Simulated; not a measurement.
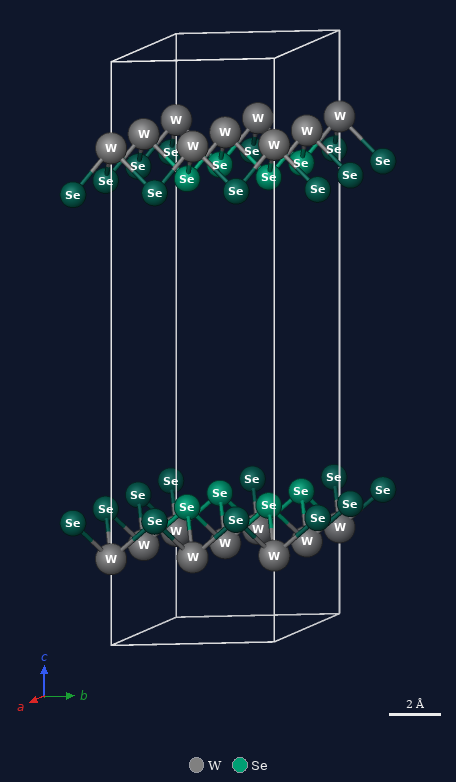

The structure (ball-and-stick view of the 2 × 2 repeat of the cell, with the vacuum cut short, seen slightly off an axis; neighbours outside the cell are drawn fainter).

Single-point calculation of WSe

- system: WSe (slab, 4 atoms in the cell)
- method: DFT PBEsol, scalar-relativistic, plane waves, PAW, no spin polarisation

The structure derives from a Materials Project entry. It belongs to a series of runs on one base structure; here: (0 0 1) slab cut from the bulk. Figures and captions count atoms from 1; the log counts them from 0 in places.

The program's output:
```
Engine: dft, x86_64-unknown-linux-gnu
Pseudopotentials: kind: paw
Pseudopotential: W, paw, valence charge 14, recommended cutoff 420 eV (normal), W.paw
Pseudopotential: Se, paw, valence charge 16, recommended cutoff 420 eV (normal), Se.paw
Functional definition: PBEsol
  exchange = pbesol_x
  correlation = pbesol_c
Crystal: 4 atoms, lattice volume = 293.238 Å³
Basis set: ecut = 420 eV, 5841 PW (Γ), exchange–correlation on 48×48×432 points (8 copies of the dense FFT grid, shifted against one another)
Bands: 36, of which v1, the nominal top of the filled ones, is band 30 counted from 1 (29 counted from 0)
Symmetry: 6 space group operations
k-points: 12 of 81 (time reversal used)
Non-local potential: W, projectors of the file, l = 0: 3, l = 1: 2, l = 2: 2, l = 3: 1
Non-local potential: Se, projectors of the file, l = 0: 2, l = 1: 2, l = 2: 3, l = 3: 1
PAW form: soft (Blöchl's): semilocal exchange-correlation on the pseudo side does not see the compensation charge
PAW frozen core: W, regenerated for the run's functional, and the local potential with it (the file was generated under x = pbe(κ = 0.804, μ = 0.2195149727645171), c = pbe(β = 0.06672455060314922))
PAW frozen core: Se, regenerated for the run's functional, and the local potential with it (the file was generated under x = pbe(κ = 0.804, μ = 0.2195149727645171), c = pbe(β = 0.06672455060314922))
PAW one-centre angular grid: W, 590 points (default); XC on 64 Gauss nodes
PAW one-centre angular grid: Se, 590 points (default); XC on 64 Gauss nodes
Initial density: superposition of atomic densities (neutral atoms: chi_scale 0, normalization atom), corrected by the library's trained network
Initial wavefunctions: pseudopotential atomic-orbital guess
Functional: x = pbesol(κ = 0.804, μ = 0.12345679012345678), c = pbesol(β = 0.046)
SCF iter   1: F=—  HF=-31357.846660 eV  |F-HF|=—  |Δ(HF+E_count)|=         —  Δρ=4.65e-3  dr2=9.23e-2  ethr=1.77e-3  p=0.000 e·Å  D=1.48e-14 V/Å  ΔV_dip=-0.00 eV  dr2_dipole=2.12e-9  V_vac-E_F(+/−)=5.30/5.30 eV  ⟨swp⟩=8.2  Hψ=1743  notcnv=0
efield: sawtooth ramp at fractional position 0.9800 (placed from the atoms, in the widest stretch of the axis that holds none; the zero of the levels goes with the place), width 0.0400; the density the first Hamiltonian is built on has a dipole p = 0.000 e·Å; the dipole correction subtracts the counter field D = 1.48e-14 V/Å, which shifts the + side's vacuum level by -0.00 eV against the − side's; the planar-averaged density in the ramp window peaks in size at 1.1e-4 e/Å³
preconditioner: auto → Resta (q_TF=auto, 2.094 Å⁻¹)  ε∞=3.7  [insulator: Δε(μ)=0.336 eV  Ē_g=6.457 eV  σ=0.050 eV  W_gap=1.00  n_scr=20 (ndim 8)  ℏωp=10.6 eV  f_vac=0.644  D(μ)=0.00/eV (n_scr^D=0)  ε∞_Penn≈3.7  vacuum switching on, ρ_ref=3.0e-3 e/Å³]
SCF iter   2: F=—  HF=-31357.838710 eV  |F-HF|=—  |Δ(HF+E_count)|=   7.95e-3  Δρ=2.68e-3  dr2=4.51e-2  ethr=1.54e-4  p=-0.000 e·Å  D=-4.74e-5 V/Å  ΔV_dip=0.00 eV  dr2_dipole=9.78e-9  V_vac-E_F(+/−)=5.07/5.07 eV  ⟨swp⟩=2.2  Hψ=678  notcnv=0  defer=22
SCF iter   3: F=—  HF=-31357.836832 eV  |F-HF|=—  |Δ(HF+E_count)|=   1.88e-3  Δρ=1.66e-3  dr2=2.14e-2  ethr=7.52e-5  p=-0.000 e·Å  D=-3.61e-5 V/Å  ΔV_dip=0.00 eV  dr2_dipole=1.85e-9  V_vac-E_F(+/−)=4.98/4.98 eV  ⟨swp⟩=2.0  Hψ=578  notcnv=0  defer=22
SCF iter   4: F=—  HF=-31357.835780 eV  |F-HF|=—  |Δ(HF+E_count)|=   1.05e-3  Δρ=3.68e-4  dr2=1.44e-3  ethr=3.57e-5  p=0.000 e·Å  D=1.23e-6 V/Å  ΔV_dip=-0.00 eV  dr2_dipole=6.58e-8  V_vac-E_F(+/−)=4.81/4.81 eV  ⟨swp⟩=2.0  Hψ=556  notcnv=0  defer=22
SCF iter   5: F=—  HF=-31357.836930 eV  |F-HF|=—  |Δ(HF+E_count)|=   1.15e-3  Δρ=2.17e-4  dr2=4.10e-4  ethr=2.40e-6  p=0.000 e·Å  D=6.45e-5 V/Å  ΔV_dip=-0.00 eV  dr2_dipole=8.09e-7  V_vac-E_F(+/−)=4.74/4.74 eV  ⟨swp⟩=2.5  Hψ=556  notcnv=0  defer=22
SCF iter   6: F=—  HF=-31357.837240 eV  |F-HF|=—  |Δ(HF+E_count)|=   3.11e-4  Δρ=7.49e-5  dr2=6.47e-5  ethr=6.83e-7  p=-0.000 e·Å  D=-1.83e-4 V/Å  ΔV_dip=0.01 eV  dr2_dipole=5.12e-6  V_vac-E_F(+/−)=4.72/4.72 eV  ⟨swp⟩=2.0  Hψ=524  notcnv=0  defer=22
SCF iter   7: F=—  HF=-31357.837260 eV  |F-HF|=—  |Δ(HF+E_count)|=   1.99e-5  Δρ=7.11e-5  dr2=6.84e-5  ethr=1.08e-7  p=0.000 e·Å  D=2.83e-4 V/Å  ΔV_dip=-0.01 eV  dr2_dipole=1.26e-5  V_vac-E_F(+/−)=4.70/4.71 eV  ⟨swp⟩=2.1  Hψ=567  notcnv=0  defer=22
SCF iter   8: F=—  HF=-31357.837258 eV  |F-HF|=—  |Δ(HF+E_count)|=   2.64e-6  Δρ=1.62e-5  dr2=2.74e-6  ethr=1.08e-7  p=-0.000 e·Å  D=-9.22e-6 V/Å  ΔV_dip=0.00 eV  dr2_dipole=3.89e-8  V_vac-E_F(+/−)=4.70/4.70 eV  ⟨swp⟩=2.0  Hψ=509  notcnv=0  defer=22
SCF iter   9: F=—  HF=-31357.837258 eV  |F-HF|=—  |Δ(HF+E_count)|=   8.00e-7  Δρ=5.40e-6  dr2=1.41e-7  ethr=4.57e-9  p=0.000 e·Å  D=6.19e-6 V/Å  ΔV_dip=-0.00 eV  dr2_dipole=3.86e-9  V_vac-E_F(+/−)=4.70/4.70 eV  ⟨swp⟩=3.0  Hψ=790  notcnv=0  defer=22
SCF iter  10: F=-31357.837259 eV  HF=-31357.837259 eV  |F-HF|=8.64e-9  |Δ(HF+E_count)|=   1.94e-7  Δρ=1.38e-6  dr2=7.92e-9  ethr=1.67e-10  p=0.000 e·Å  D=8.46e-8 V/Å  ΔV_dip=-0.00 eV  dr2_dipole=8.92e-12  V_vac-E_F(+/−)=4.70/4.70 eV  ⟨swp⟩=16.4  Hψ=3280  notcnv=0
SCF 1 converged in 10 iterations: F = -31357.837259 eV  dr2 = 7.92e-9
  greatest PAW one-centre occupation: 1.000 electrons in one spin orbital (limit 2), on the Se atom at site 1 (counted from 0), in its partial waves of l = 2
```

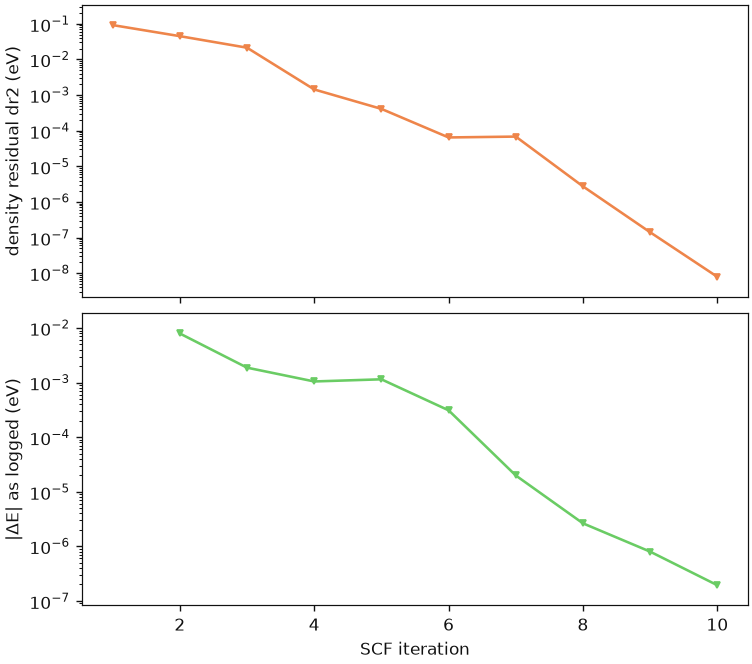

Convergence of the self-consistent field: density residual dr2 and size of the energy change against the SCF iteration. The residual falls almost steadily, with no more than small rises.

```
WARN: The output density's exchange-correlation potential varies sharply where the density is thin. Do not read a vacuum level from v_tot or v_xc, or from such a field of the output density. On a cell that repeats whose density bears no net charge and no dipole along the vacuum's axis use v_es (v_loc + v_h of the components); under efield.dipole_correction with no amplitude use v_es + v_field, which holds any external_charges[].barrier, or the levels of the report's work_function block, which leave it out; under a non-zero efield.amplitude the vacuum is tilted and has no level; on a cell that repeats and bears such a dipole with no correction it is tilted too, and efield.dipole_correction with no amplitude gives each side of its ramp a level where efield: is served; in a cell that repeats whose density bears a net charge (total_charge, or a fill off its count) it is curved and has none; of a slab under crystal.periodic whose density bears no net charge use v_es, which has a level on each side, short of where the two are joined; of another it falls or rises all the way out and has none; of a slab beside external_charges read slab_vacuum_level instead, which it has where they leave it neutral. The grid or the basis barely resolves most such structure, and the values can differ between equally converged runs; as a rule a tighter scf.convergence.dr2_threshold does not remove it. Where the density itself ripples (under the LDA too) a higher basis.ecutwfc lessens it. The files hold the spikes' plane waves up to the density's cutoff. Files: v_tot_of_output_density and the like, and their columns of v_z.tsv (output.write_potential); v_xc_of_output_density and the like, and their columns of v_comp_z.tsv (output.write_potential_components). Measured: with its Gaussian average of σ = 0.25 Å subtracted twice, the exchange-correlation potential is over 0.1 eV at 1346 of the grid points where the equally averaged density (valence and model cores) is under 1e-3 e/Å³, and 1.19 eV at the most among them, at an averaged density of 6.9e-8 e/Å³. The input density's (outcome.potential() and, of a run that writes arrays, v_tot and v_xc) is over 0.1 eV, so measured, at 30 points of its own thin density, 0.143 eV at the most. See output.write_potential in the manual, Limitations
SCF converged after 10 iterations
Free energy (F): -31357.837259 eV
Harris-Foulkes:  -31357.837259 eV  (|F-HF|=8.64e-9)
Internal energy: -31357.837258 eV  (E = F + TS)
E sigma→0 (E₀):  -31357.837258 eV
Entropy (-TS):   -0.000000 eV (-0.000 meV/atom)
Fermi energy:    0.459815 eV
Dipole field:    D = 0.000003 V/Å  (p = 0.000006 e·Å, saw-weighted, corrected)
Work function:   Φ+ = 4.6959 eV   Φ− = 4.6960 eV
Levels:          The Fermi level and band energies are counted from a zero that moves with the ramp; work functions are not
--- Per-component energies (eV) ---
  E_band       = -1803.238205
  E_kinetic    = 1123.239188
  E_local      = -35435.228851  (includes V_loc(G=0)·N_el)
  E_nonlocal   = -1175.262854
  E_hartree    = 17083.569581
  E_xc         = -728.459783
  E_vxc        = -662.137467  (∫ρ·V_xc dr)
  E_paw        = -20608.917829  (= ΣΔE_a)
  E_vpaw       = 179.017231  (= ΣTr[D̂ρ^β])
  E_aug_tail   = -0.001333  (compensation charges beyond the density's cutoff)
  E_efield     = 0.000000  (sawtooth field / dipole correction)
  E_vefield    = 0.000000  (∫n·V_field dr)
  E_ewald      = 8380.764138
  E_core_change = 2.460485  (= ΣΔE_core)
  E_smearing   = -0.000000  (= −TS)
  E_closure    = 0.000000  (closes the sum)
  Σ components = -31357.837259   (vs F -31357.837259, Δ=0.00e0)
--- Forces (eV/Å), atoms counted from 1 ---
  atom   1  W      0.00000000    -0.00000000     0.72823785
  atom   2  Se    -0.00000000     0.00000000    -0.72831627
  atom   3  Se     0.00000000     0.00000000     0.72830569
  atom   4  W     -0.00000000    -0.00000000    -0.72823563
  max |Σ_I F_I| component: 8.35e-6 eV/Å
--- Stress (GPa, compression-positive) ---
       -6.595446       0.000000       0.000000
        0.000000      -6.595446       0.000000
        0.000000       0.000000      -1.331465
  P = ⅓ Tr σ = -4.8408 GPa (-48.408 kbar)
--- Band table (eV; the first three rows and the last of 12) ---
  k-point 0: bands = ["-73.7926", "-73.7926", "-47.7028", "-47.7028", "-47.7027", "-47.7027", "-47.6409", "-47.6409", "-47.6409", "-47.6409", "-47.6156", "-47.6155", "-38.0877", "-38.0877", "-37.8101", "-37.8101", "-37.8101", "-37.8101", "-14.2408", "-14.2408", "-5.4945", "-5.4945", "-1.5063", "-1.5063", "-1.5063", "-1.5063", "-0.4189", "-0.4188", "-0.1418", "-0.1418", "0.8188", "0.8188", "0.8189", "0.8189", "3.6002", "3.6002"]
  k-point 1: bands = ["-73.7914", "-73.7914", "-47.7028", "-47.7027", "-47.7022", "-47.7022", "-47.6411", "-47.6411", "-47.6410", "-47.6410", "-47.6153", "-47.6153", "-38.0834", "-38.0834", "-37.8364", "-37.8364", "-37.8164", "-37.8164", "-14.0930", "-14.0930", "-5.2327", "-5.2327", "-2.2322", "-2.2322", "-1.5028", "-1.5028", "-0.3694", "-0.3693", "-0.1621", "-0.1621", "0.8143", "0.8143", "0.9594", "0.9594", "3.1558", "3.1565"]
  k-point 2: bands = ["-73.7883", "-73.7883", "-47.7027", "-47.7027", "-47.7008", "-47.7007", "-47.6417", "-47.6417", "-47.6412", "-47.6412", "-47.6146", "-47.6146", "-38.0724", "-38.0724", "-37.9024", "-37.9023", "-37.8323", "-37.8323", "-13.6864", "-13.6864", "-4.5668", "-4.5668", "-3.5298", "-3.5298", "-1.6274", "-1.6274", "-0.5399", "-0.5399", "-0.4141", "-0.4141", "1.1083", "1.1084", "1.1441", "1.1442", "3.2800", "3.2808"]
  k-point 11: bands = ["-73.7809", "-73.7809", "-47.7003", "-47.7003", "-47.6997", "-47.6997", "-47.6426", "-47.6426", "-47.6422", "-47.6421", "-47.6130", "-47.6130", "-38.0446", "-38.0446", "-37.9726", "-37.9726", "-37.9585", "-37.9585", "-12.4207", "-12.4207", "-4.9010", "-4.9010", "-4.4886", "-4.4885", "-2.9570", "-2.9570", "-0.4313", "-0.4313", "-0.2244", "-0.2244", "1.8853", "1.8853", "2.0273", "2.0273", "4.4713", "4.4713"]
```

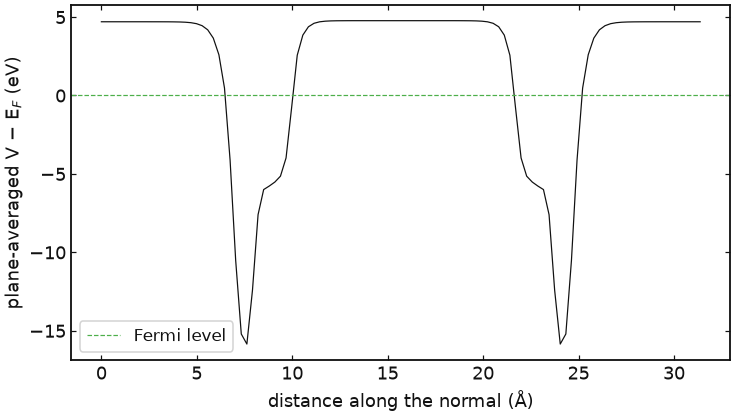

Plane average of the electrostatic potential energy of an electron across the cell, from the Fermi level. The vacuum level lies 4.70 eV above the Fermi level.

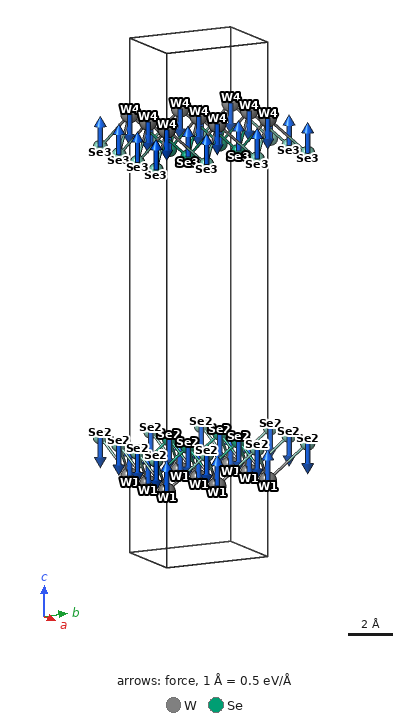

Forces on the atoms as blue arrows (ball-and-stick view of the 2 × 2 repeat of the cell, with the vacuum cut short, seen slightly off an axis; neighbours outside the cell are drawn fainter; atoms are numbered from 1 in the order of the input). The largest act on Se2, Se3 (0.73 eV/Å); W1, W4 (0.73 eV/Å). The geometry is not a stationary point of this energy.

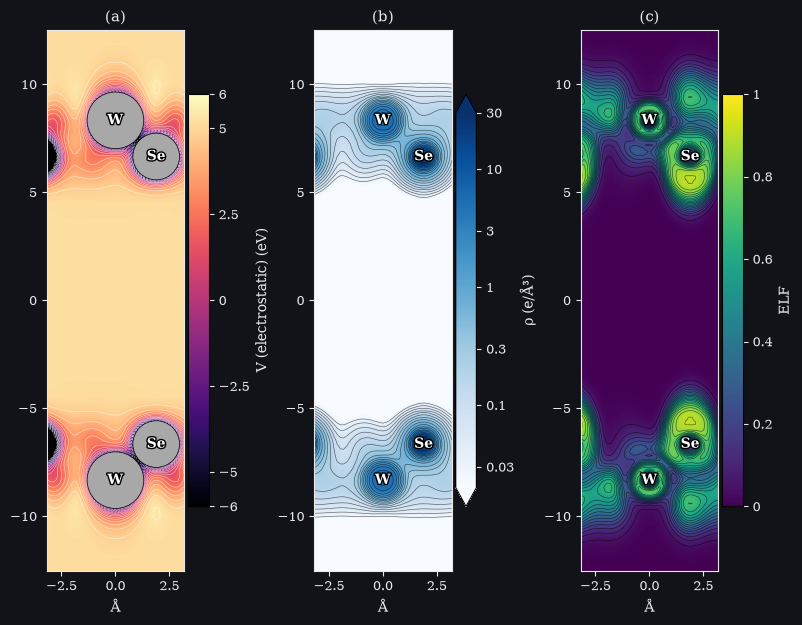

(a) electrostatic potential (local pseudopotential plus Hartree) felt by an electron; (b) valence pseudo-density; (c) electron localisation function on the (110) plane of the calculation cell, a cut from vacuum to vacuum. Grey discs, where drawn, cover atomic cores. Atoms in the plane: W and Se. W–Se (2.52 Å): ρ is about 0.56 e/Å³ halfway; the ELF is about 0.50 at the midpoint. The density dies away to nearly zero in the vacuum. The strong features right at W lie inside the PAW spheres (semicore, d or f shells) and say nothing about bonding. The fields are those of the smooth PAW valence density.

This output came from the following input.

Input:
```yaml
crystal:
  lattice:
    - [3.2702526784, 0.0, 0.0]
    - [-1.6351263392, 2.8321218963, 0.0]
    - [0.0, 0.0, 31.6612169706]
  atoms:
    - { symbol: W, position: [0.0, 0.0, 0.2368828718] }
    - { symbol: Se, position: [0.3333333333, 0.6666666667, 0.2897164081] }
    - { symbol: Se, position: [0.3333333333, 0.6666666667, 0.7102835919] }
    - { symbol: W, position: [0.0, 0.0, 0.7631171282] }
basis:
  ecutwfc: 420
kpoints:
  mp_grid: { grid: [9, 9, 1] }
hamiltonian:
  xc: pbesol
scf:
  occupations: { method: gaussian, width: 0.05 }
output:
  forces: true
  stress: true
  eigenvalues: true
  write_density: true
  write_potential: true
  elf: true
  volumetric_format: npy
efield:
  axis: 3
  dipole_correction: true
  ramp_width: 0.04
```

Launch command:
```bash
dft run input.yaml --threads 1 --pin off --max-ram 2560MiB --backend cpu --events-out ev --progress --plain --runs-dir out
```

Key numbers:

```tsv
quantity	value
outcome	converged
electrons treated	60
free energy	−31357.8373 eV
vacuum level above the Fermi level, top face	4.70 eV
vacuum level above the Fermi level, bottom face	4.70 eV
Fermi energy	0.460 eV
gap on the k-point mesh	0.32 eV
vacuum level above the Fermi level (upper face)	4.70 eV
largest force (length of the vector)	0.728 eV/Å
hardware	1 thread of Intel Xeon @ 2.50GHz (Skylake/Cascade Lake), 32 GiB of memory available, shared host
wall time	15 s
peak memory	0.53 GiB
```

Notes:

The program warns: the exchange-correlation potential is rough where the density is thin. Spin–orbit coupling is left out, which matters for W.
